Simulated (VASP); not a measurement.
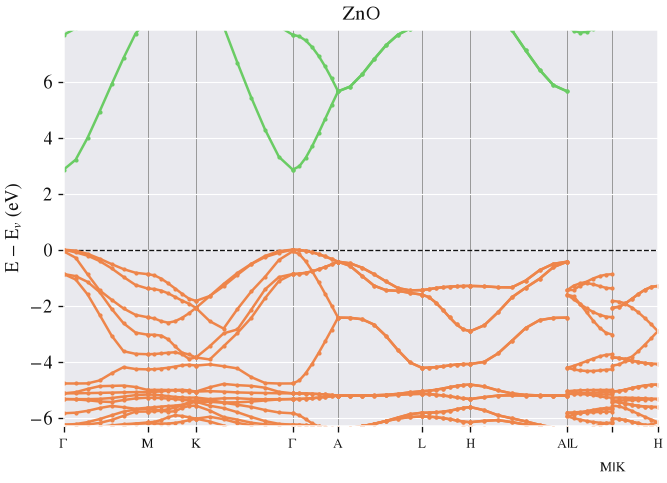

Band structure. Energies are counted from the top of the valence band.

System: wurtzite ZnO, space group P6_3mc, 4 atoms in the cell.

```
Zn O
1.0
     3.24931    0.00000    0.00000
    -1.62465    2.81398    0.00000
     0.00000    0.00000    5.20571
Zn O
2 2
Direct
  0.66667 0.33333 0.00000
  0.33333 0.66667 0.50000
  0.33333 0.66667 0.87901
  0.66667 0.33333 0.37901
```

VASP 6.6.1; r2SCAN-EpsX, a hybrid whose share of exact exchange is set to 1/ε∞, VASP PAW PBE potentials, release 64 (Zn, O), no spin polarisation, no spin-orbit coupling, 6×6×4 k mesh, 520 eV cutoff.

Is there a gap? Give its size, its kind and where the band edges lie.

The material is gapped. The gap along this path is 2.86 eV and direct: both edges lie at Γ.

How many bands meet at the valence-band top?

Two bands meet at the valence-band top at Γ: it is doubly degenerate (spin aside). The next level lies only 0.06 eV lower.

The PAW data sets were made with another functional. The k mesh is thin for exact exchange.

Cost: the r2SCAN-EpsX band structure behind this (4 atoms in its input) needed 42 min (wall time) on 4 MPI ranks of Intel Xeon Platinum 8375C (Ice Lake). Command: `mpirun -np 4 vasp_std > vasp.out`. The host was shared with other jobs, which can slow a run.
